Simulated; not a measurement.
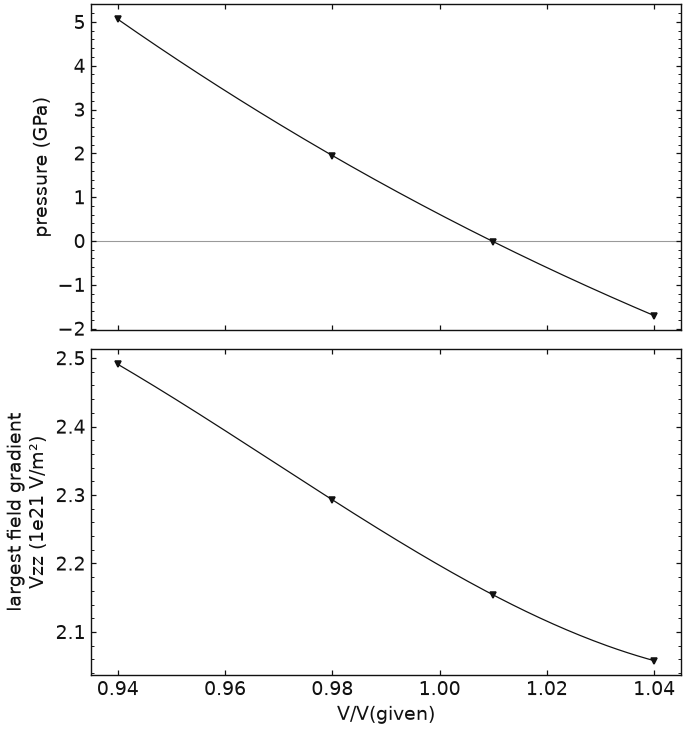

The plot gives the computed pressure and largest field gradient Vzz against V/V(given) for Ga, space group I4/mmm (No. 139).

Cell as given: a = 2.985 Å, b = 2.985 Å, c = 2.985 Å, α = 123.89°, β = 123.89°, γ = 83.39°; 1 atom.

Calculation: periodic Kohn-Sham DFT of a crystal at fixed atoms, scaled to the stated factor times the given cell; pressure positive in compression. Level: PBEsol.

```csv
setting,value
method,frozen-core PAW
relativity,scalar
k mesh,16×16×16
occupations,Fermi–Dirac
smearing width,0.03 eV
wave cutoff,420 eV
PAW set,soft_2
```

V(given) is 17.58 Å³/atom.

Read off the course of the pressure.

It falls from 5.061 GPa at V/V(given) 0.94 to −1.704 GPa at 1.04, and changes sign near 1.01.

Read off the course of the largest field gradient Vzz.

It falls from 2.491 1e21 V/m² at V/V(given) 0.94 to 2.058 1e21 V/m² at 1.04.

Limits of the calculation: PAW files made with PBE; no gap: field gradients move with the k mesh; shape and atomic fractions are frozen while scaling, which makes layered, chain and framework solids too stiff.

Cost: 4 timed runs behind this needed 4 to 5.3 s of wall time each, on one thread of Arm Neoverse V2. Launch command: `dft run input.yaml --threads 1 --pin off --max-ram 3072MiB --backend cpu --events-out ev --progress --plain --runs-dir out`. The hosts were shared, so the times are rough. The program was a development build.
